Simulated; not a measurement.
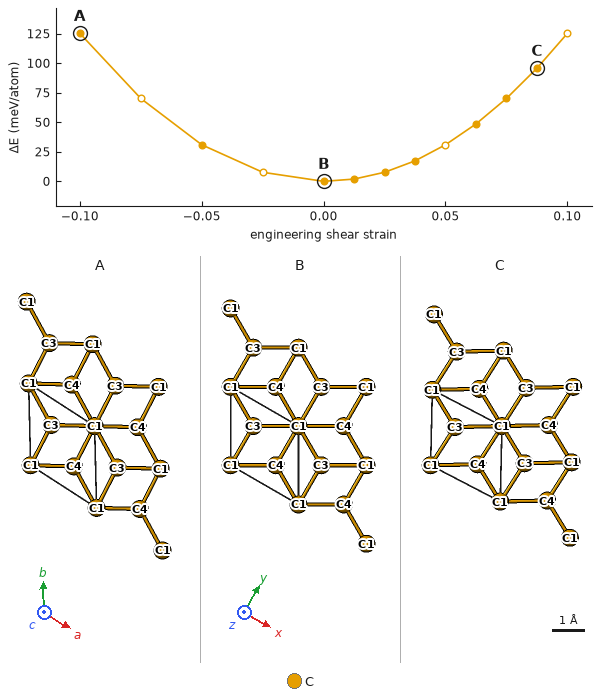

Solid C (P6_3/mmc): the cell is strained in shear in the xy plane, with the atoms kept at their fractional coordinates. x, y and z are the Cartesian axes of the input. The lettered frames are marked on the plot. Hollow markers are points alike by symmetry, not computed again. The picture is a ball-and-stick view of the cell of the calculation, repeated 2 × 2 × 1 with one cell outlined, seen along the c axis.

The calculation used DFT PBE, scalar-relativistic, plane waves, PAW. Settings: plane-wave cutoff 420 eV; k-point mesh 24 × 24 × 6; occupations gaussian; smearing width 0.15 eV; no spin polarisation. Energies (free energies at the smearing named) are counted from the relaxed crystal.

Q: Read off the main features of the energy profile.

A: Of the computed points the lowest is at the strain 0.00, 0.0 meV/atom. The end points stand at 125.3 meV/atom (−0.10) and 125.3 meV/atom (0.10). The curvature at zero strain, (1/V) d²E/dε², is about 350 GPa; it is C₆₆ with clamped ions. The distortion takes the space group from P6_3/mmc to P2_1/m. At the strain −0.10 the cell of the drawing goes a 2.467 → 2.470 Å, b 2.467 → 2.574 Å, γ 120.0° → 124.2°.

The computed points:

| engineering shear strain | ΔE (meV/atom) |
| --- | --- |
| −0.1000 | 125.3 |
| −0.0750 | 70.2 |
| −0.0500 | 31.0 |
| −0.0250 | 7.7 |
| 0.0000 | 0.0 |
| 0.0125 | 1.9 |
| 0.0250 | 7.7 |
| 0.0375 | 17.3 |
| 0.0500 | 31.0 |
| 0.0625 | 48.6 |
| 0.0750 | 70.2 |
| 0.0875 | 95.8 |
| 0.1000 | 125.3 |

Points that are alike by symmetry were computed once.

Limits of the set-up: without a dispersion correction the spacing of layers or molecules that only dispersion holds together is unreliable.

Timing: 9 of the runs behind this (PBE single point; inputs of 4 atoms) took 9 to 42 s of wall time each (median 31 s), on one thread of Intel Xeon Platinum 8175M (Skylake/Cascade Lake). Launch command: `dft run input.yaml --threads 1 --pin off --max-ram 2560MiB --backend cpu --events-out ev --progress --plain --runs-dir out`. The hosts were shared with other jobs. The program was a development build.
